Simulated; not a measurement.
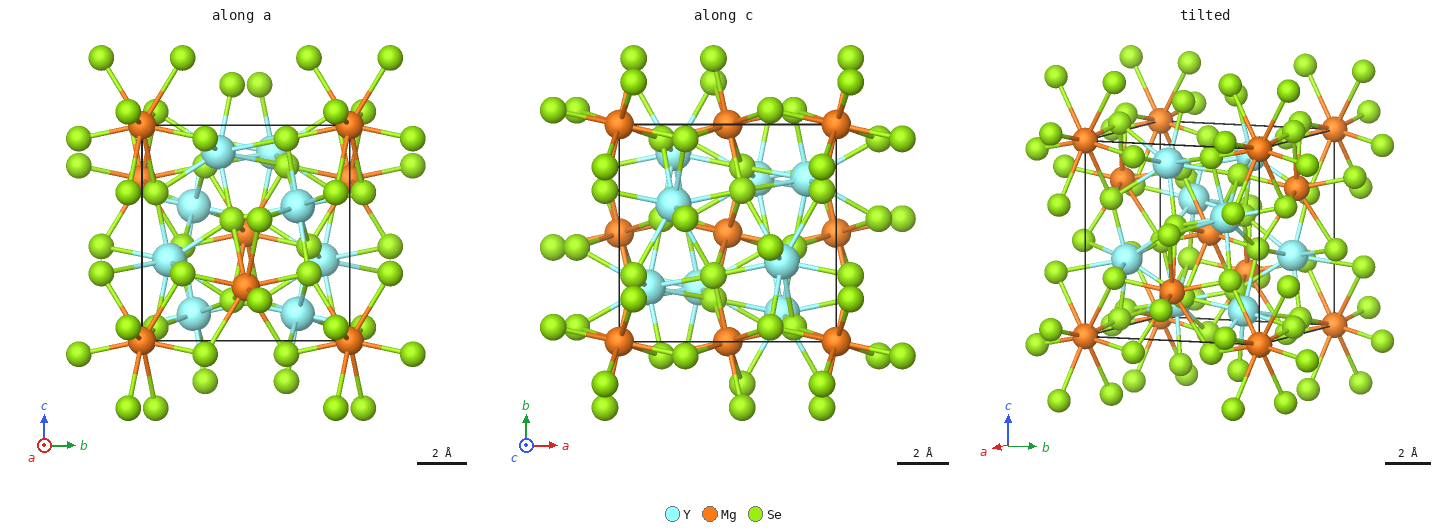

Drawn in the ball-and-stick manner and seen along the a axis, along the c axis and slightly off an axis. The wireframe shows the conventional unit cell. A few atoms beyond the faces are included.

In words:

The solid is Y2MgSe4. It is body-centred tetragonal, space group I-42d (No. 122). Counting shared atoms by their share gives 8 Y, 4 Mg, 16 Se, or 28 atoms. Around each Y lie eight Se at about 2.8 to 3.3 Å. The Mg atoms are each bonded to eight Se at about 2.7 to 3.3 Å. The Se atoms are each bonded to four Y and two Mg (about 2.8 to 3.3 Å to Y, 2.7 to 3.3 Å to Mg). The bonds build a three-dimensional framework.

The initial geometry was a structure listed in the Materials Project. Earlier steps of the study may have refined or changed the cell and positions. A calculation with the program used it as input.

Time and hardware: the run behind this (14 atoms in its input) needed 71 s (wall time) on one thread of Intel Xeon Platinum 8488C (Sapphire Rapids), with a peak memory of 0.92 GiB. The host was shared, and the program was a development build.
